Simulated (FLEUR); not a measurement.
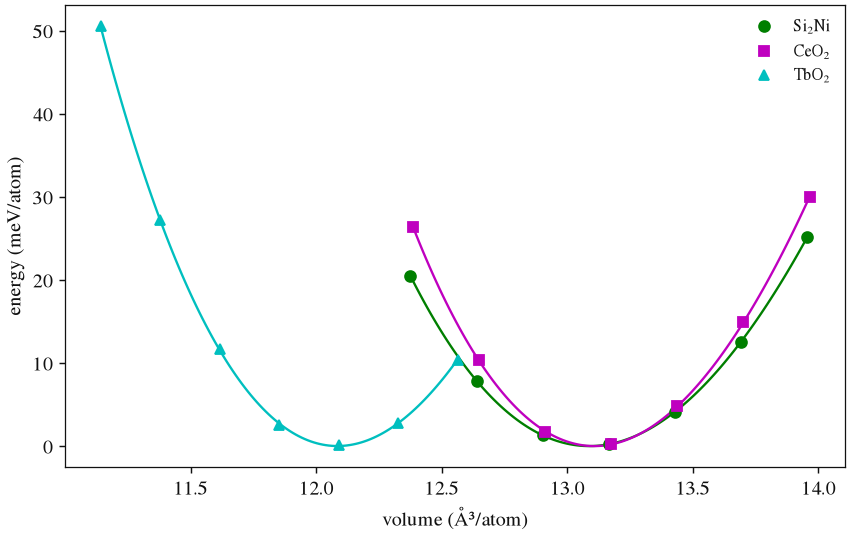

Plotted: energy against volume, with one curve for each compound, for CeO₂, Si₂Ni and TbO₂ (all in space group Fm-3m (No. 225)).

Calculation (FLEUR MaX-R8.1 (later development tree)): all-electron LAPW DFT, collinear spins; energies at scaled volumes of the given cell, shape and fractions fixed, counted from the fit's minimum, third-order Birch-Murnaghan fit. Level: PBEsol, collinear spin.

- k mesh: 9×9×9
- occupations: Fermi–Dirac
- smearing width: 0.05 eV
- potentials: all electron

Give the values behind the plot as a table.

Si₂Ni:
```
volume (Å³/atom)  energy (meV/atom)
           12.38              20.47
           12.64               7.87
           12.90               1.30
           13.17               0.22
           13.43               4.13
           13.69              12.57
           13.96              25.12
```

CeO₂:
```
volume (Å³/atom)  energy (meV/atom)
           12.38              26.43
           12.65              10.37
           12.91               1.72
           13.18               0.22
           13.44               4.78
           13.70              14.98
           13.97              30.03
```

TbO₂:
```
volume (Å³/atom)  energy (meV/atom)
           11.14              50.53
           11.38              27.23
           11.62              11.67
           11.85               2.56
           12.09               0.09
           12.33               2.76
           12.56              10.41
```

Note: may lie on a higher state (CeO2, TbO2).
